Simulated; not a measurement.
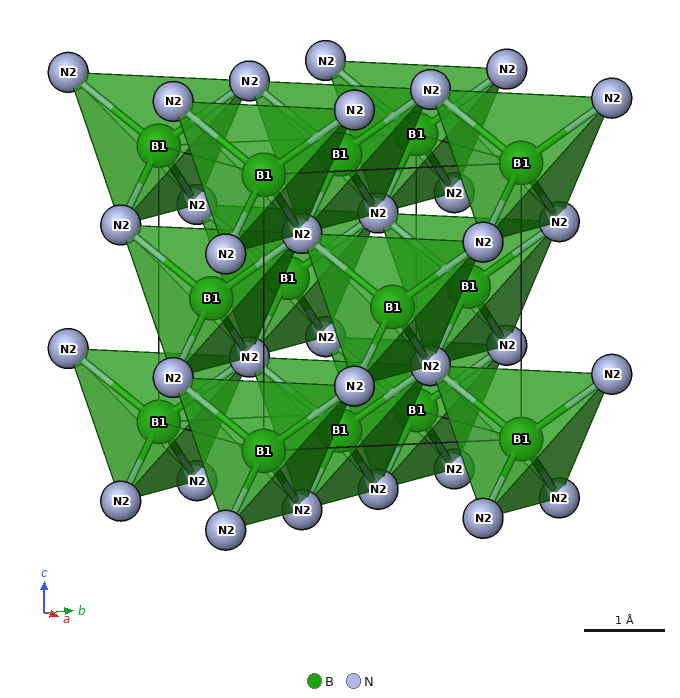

The input geometry of run A (polyhedral view of the cell 4 times as large as that of the calculation, set on its symmetry axes, seen slightly off an axis; polyhedra are completed across the faces of the cell; atoms are numbered from 1 in the order of the input). An atom can appear more than once, as a periodic image.

# Two runs on BN

System: BN (F-43m, 2 atoms in the cell).
Method of run A: DFT, PBEsol, plane waves, PAW, no spin polarisation.

The structure derives from a Materials Project entry. Text and figures count atoms from 1; the logs count them from 0 in places.

## Input, run A
```yaml
crystal:
  lattice:
    - [0.0, 1.7562601465, 1.7562601465]
    - [1.7562601465, 0.0, 1.7562601465]
    - [1.7562601465, 1.7562601465, 0.0]
  atoms:
    - { symbol: B, position: [0.0, 0.0, 0.0] }
    - { symbol: "N", position: [0.75, 0.75, 0.75] }
  symmetry: { detect: false }
basis:
  ecutwfc: 420
kpoints:
  mp_grid: { grid: [12, 12, 12] }
hamiltonian:
  xc: pbesol
scf:
  occupations: { method: gaussian, width: 0.02 }
  mixing: { preconditioner: local_kerker }
output:
  forces: true
  eigenvalues: true
  stress: true
```

Command:
```bash
dft run input.yaml --threads 1 --pin off --max-ram 2560MiB --backend cpu --events-out ev --progress --plain --runs-dir out
```

Hardware: 1 thread of Arm Neoverse V2, 24 GiB of memory available, shared host.

## Output, shortened to warnings, some set-up lines, iterations and results (run A)
```
Basis set: ecut = 420 eV, 181 PW (Γ), exchange–correlation on 36×36×36 points (8 copies of the dense FFT grid, shifted against one another)
Symmetry: 1 space group operations
k-points: 868 of 1728 (time reversal used)
Initial density: superposition of atomic densities (neutral atoms: chi_scale 0, normalization atom), corrected by the library's trained network
[...]
SCF iter   1: F=—  HF=-533.749548 eV  |F-HF|=—  |Δ(HF+E_count)|=         —  Δρ=1.22e-2  dr2=1.15e-2  ethr=1.77e-3  ⟨swp⟩=4.7  Hψ=44680  notcnv=0
SCF iter   2: F=—  HF=-533.746041 eV  |F-HF|=—  |Δ(HF+E_count)|=   3.51e-3  Δρ=3.75e-3  dr2=1.07e-3  ethr=1.43e-4  ⟨swp⟩=2.0  Hψ=17317  notcnv=0
SCF iter   3: F=—  HF=-533.745727 eV  |F-HF|=—  |Δ(HF+E_count)|=   3.14e-4  Δρ=1.11e-3  dr2=9.05e-5  ethr=1.34e-5  ⟨swp⟩=2.9  Hψ=13108  notcnv=0
SCF iter   4: F=—  HF=-533.745702 eV  |F-HF|=—  |Δ(HF+E_count)|=   2.48e-5  Δρ=6.85e-5  dr2=2.11e-7  ethr=1.13e-6  ⟨swp⟩=2.0  Hψ=10384  notcnv=0
SCF iter   5: F=-533.745702 eV  HF=-533.745702 eV  |F-HF|=2.31e-9  |Δ(HF+E_count)|=   1.22e-7  Δρ=8.95e-6  dr2=4.53e-9  ethr=2.64e-9  ⟨swp⟩=1.8  Hψ=9102  notcnv=0
SCF iter   6: F=-533.745702 eV  HF=-533.745702 eV  |F-HF|=5.89e-11  |Δ(HF+E_count)|=   2.85e-9  Δρ=1.07e-6  dr2=3.97e-11  ethr=5.66e-11  ⟨swp⟩=1.2  Hψ=22822  notcnv=0
SCF 1 converged in 6 iterations: F = -533.745702 eV  dr2 = 3.97e-11
SCF converged after 6 iterations
Free energy (F): -533.745702 eV
Harris-Foulkes:  -533.745702 eV  (|F-HF|=5.89e-11)
Internal energy: -533.745702 eV  (E = F + TS)
E sigma→0 (E₀):  -533.745702 eV
Fermi energy:    14.765728 eV
--- Per-component energies (eV) ---
  E_band       = 33.818302
  E_kinetic    = 190.293865
  E_local      = -165.965406  (includes V_loc(G=0)·N_el)
  E_nonlocal   = 57.554590
  E_hartree    = 46.250297
  E_xc         = -93.985325
  E_vxc        = -117.391009  (∫ρ·V_xc dr)
  E_paw        = -199.095912  (= ΣΔE_a)
  E_vpaw       = -23.174424  (= ΣTr[D̂ρ^β])
  E_aug_tail   = 0.000097  (compensation charges beyond the density's cutoff)
  E_ewald      = -368.840718
  E_core_change = 0.042810  (= ΣΔE_core)
  E_smearing   = -0.000000  (= −TS)
  E_closure    = 0.000000  (closes the sum)
  Σ components = -533.745702   (vs F -533.745702, Δ=0.00e0)
--- Forces (eV/Å), atoms counted from 1 ---
  atom   1  B      0.00000002     0.00000002    -0.00000001
  atom   2  N      0.00000002    -0.00000001     0.00000003
  max |Σ_I F_I| component: 3.37e-8 eV/Å
--- Stress (GPa, compression-positive) ---
       34.926556      -0.000000       0.000000
       -0.000000      34.926556       0.000000
        0.000000       0.000000      34.926556
  P = ⅓ Tr σ = 34.9266 GPa (349.266 kbar)
```

For run B the input was changed thus:
```diff
-  symmetry: { detect: false }
-  xc: pbesol
+  xc: pbe
-  mixing: { preconditioner: local_kerker }
```

Predict how the results change.

The total energies belong to different methods, so their difference says nothing on which is more stable or more accurate. The gap on the mesh goes from 4.37 to 4.56 eV. The pressure goes from 34.93 to 41.63 GPa. The functional changes from PBEsol to PBE. Along LDA, PBEsol, PBE and RPBE the binding weakens and the preferred volume grows, so the same cell is under more pressure with the later ones. The number of SCF iterations is the same. The irreducible k-points go from 868 to 72.

## Output, shortened to warnings, some set-up lines, iterations and results (run B)
```
Basis set: ecut = 420 eV, 181 PW (Γ), exchange–correlation on 36×36×36 points (8 copies of the dense FFT grid, shifted against one another)
Symmetry: 24 space group operations
k-points: 72 of 1728 (time reversal used)
Initial density: superposition of atomic densities (neutral atoms: chi_scale 0, normalization atom), corrected by the library's trained network
[...]
SCF iter   1: F=—  HF=-542.145962 eV  |F-HF|=—  |Δ(HF+E_count)|=         —  Δρ=3.22e-3  dr2=4.29e-4  ethr=1.77e-3  ⟨swp⟩=4.8  Hψ=3718  notcnv=0
SCF iter   2: F=—  HF=-542.146316 eV  |F-HF|=—  |Δ(HF+E_count)|=   3.54e-4  Δρ=1.22e-3  dr2=6.15e-5  ethr=5.36e-6  ⟨swp⟩=2.9  Hψ=1724  notcnv=0
SCF iter   3: F=—  HF=-542.146441 eV  |F-HF|=—  |Δ(HF+E_count)|=   1.25e-4  Δρ=6.01e-4  dr2=1.10e-5  ethr=7.69e-7  ⟨swp⟩=2.5  Hψ=875  notcnv=0
SCF iter   4: F=-542.146486 eV  HF=-542.146486 eV  |F-HF|=1.21e-7  |Δ(HF+E_count)|=   4.48e-5  Δρ=3.60e-5  dr2=6.93e-8  ethr=1.38e-7  ⟨swp⟩=2.2  Hψ=829  notcnv=0
SCF iter   5: F=-542.146486 eV  HF=-542.146486 eV  |F-HF|=2.70e-9  |Δ(HF+E_count)|=   1.44e-7  Δρ=4.76e-6  dr2=8.46e-10  ethr=8.66e-10  ⟨swp⟩=2.0  Hψ=862  notcnv=0
SCF iter   6: F=-542.146486 eV  HF=-542.146486 eV  |F-HF|=5.34e-12  |Δ(HF+E_count)|=   2.96e-9  Δρ=2.90e-7  dr2=2.54e-12  ethr=1.06e-11  ⟨swp⟩=1.3  Hψ=1903  notcnv=0
SCF 1 converged in 6 iterations: F = -542.146486 eV  dr2 = 2.54e-12
SCF converged after 6 iterations
Free energy (F): -542.146486 eV
Harris-Foulkes:  -542.146486 eV  (|F-HF|=5.34e-12)
Internal energy: -542.146486 eV  (E = F + TS)
E sigma→0 (E₀):  -542.146486 eV
Fermi energy:    14.902728 eV
--- Per-component energies (eV) ---
  E_band       = 34.362219
  E_kinetic    = 190.927017
  E_local      = -166.816330  (includes V_loc(G=0)·N_el)
  E_nonlocal   = 57.409386
  E_hartree    = 46.901564
  E_xc         = -94.734977
  E_vxc        = -117.919825  (∫ρ·V_xc dr)
  E_paw        = -206.992527  (= ΣΔE_a)
  E_vpaw       = -23.041263  (= ΣTr[D̂ρ^β])
  E_aug_tail   = 0.000100  (compensation charges beyond the density's cutoff)
  E_ewald      = -368.840718
  E_smearing   = -0.000000  (= −TS)
  E_closure    = 0.000000  (closes the sum)
  Σ components = -542.146486   (vs F -542.146486, Δ=0.00e0)
--- Forces (eV/Å), atoms counted from 1 ---
  atom   1  B     -0.00000000     0.00000000     0.00000000
  atom   2  N      0.00000000     0.00000000    -0.00000000
  max |Σ_I F_I| component: 6.01e-16 eV/Å
--- Stress (GPa, compression-positive) ---
       41.633265      -0.000000       0.000000
       -0.000000      41.633265       0.000000
       -0.000000       0.000000      41.633265
  P = ⅓ Tr σ = 41.6333 GPa (416.333 kbar)
```

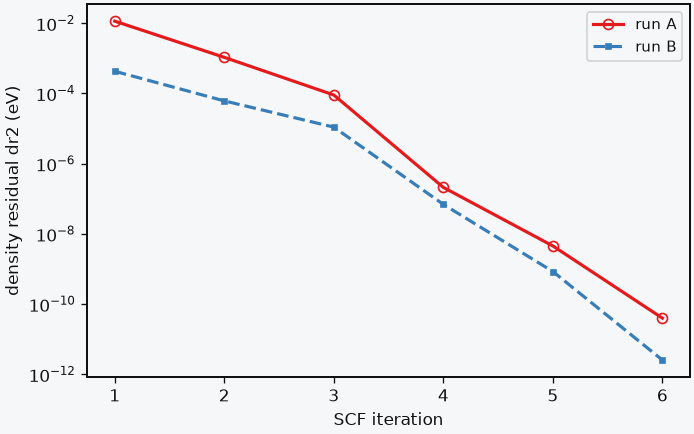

Convergence of the two runs: density residual dr2 against the SCF iteration. Run A takes 6 iterations in all, and run B takes 6.

## The two runs side by side

| quantity | run A | run B |
| --- | --- | --- |
| outcome | converged | converged |
| free energy per atom (eV) | −266.8729 | −271.0732 |
| gap on the mesh (eV) | 4.37 | 4.56 |
| pressure (GPa) | 34.93 | 41.63 |
| largest force (eV/Å) | 0.000 | 0.000 |
| SCF iterations | 6 | 6 |
| irreducible k-points | 868 | 72 |
| plane waves at Γ | 181 | 181 |
| wall time (shared host) | 6.4 s | 0.75 s |

For run A: The cell is under a pressure of 35 GPa at this level, so it is not at its volume of zero pressure. For run B: The cell is under a pressure of 42 GPa at this level, so it is not at its volume of zero pressure.
